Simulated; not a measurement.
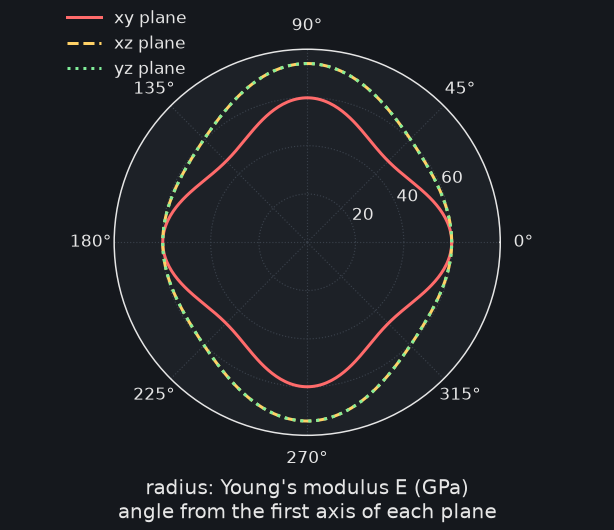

The plot gives the computed Young's modulus as a function of direction in the xy, xz and yz planes for SiO₂, space group I-42d (No. 122).

The given structure:
```xyz
6
Lattice="-2.4920 2.4920 3.6680 2.4920 -2.4920 3.6680 2.4920 2.4920 -3.6680" Properties=species:S:1:pos:R:3 pbc="T T T"
Si    0.0000    0.0000    0.0000
Si    0.0000    2.4920    1.8340
O     1.2460    2.9709    2.7510
O     0.4789    1.2460    0.9170
O    -1.2460    2.0131    2.7510
O    -0.4789    3.7380    0.9170
```

Computed with an electronic-structure code: elastic stress-strain coefficients at zero temperature from small strains of the given cell, Voigt order xx yy zz yz xz xy, Cartesian axes of the cell vectors; plane waves with PAW datasets, Γ-centred k mesh. Level: PBEsol, no spin polarisation.

- wave cutoff: 420 eV
- k mesh: 6×6×6
- occupations: fixed
- ions: relaxed
- strain amplitude: 0.002

This calculation gives: bulk modulus 23.4 GPa, shear modulus 29.6 GPa, least Young's modulus over all directions 47.5 GPa and largest 74.0 GPa.

Now the level changes from PBEsol to LDA, and the cell is that level's own (14.74 against 15.19 Å³/atom). What happens?

The bulk modulus falls from 23.4 to 21.6 GPa (−7.7 %), the shear modulus falls from 29.6 to 27.8 GPa (−6.1 %), the least Young's modulus over all directions falls from 47.5 to 44.7 GPa (−5.9 %) and the largest hardly changes (74.0 and 73.9 GPa).

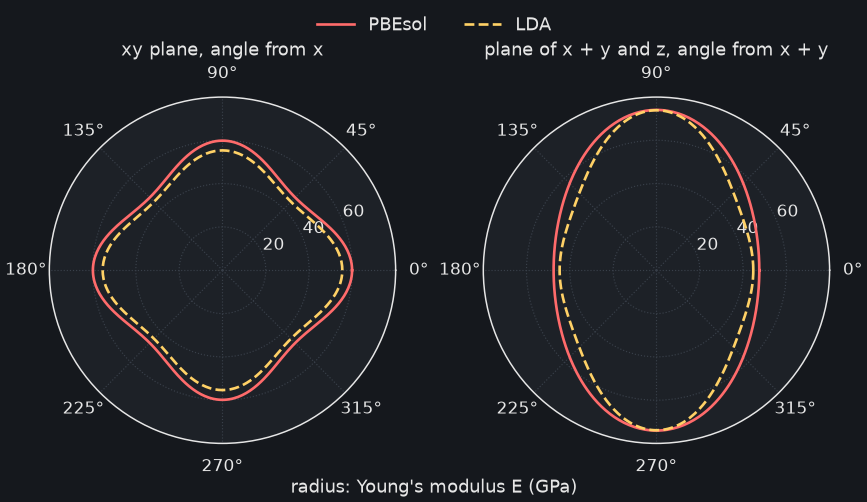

The two results together.

Wall-clock times with 6 atoms in the input: LDA elastic-constant run, 2.9 min; PBEsol elastic-constant run, 3.2 min. They ran on 2 threads of AMD EPYC 7B13 (Zen 3). Launch command: `dft run input.yaml --threads 2 --pin off --max-ram 7168MiB --backend cpu --events-out ev --progress --plain --runs-dir out`. The times give a sense of scale, and aren't a controlled comparison. The hosts were shared with other jobs. The program was a development build.
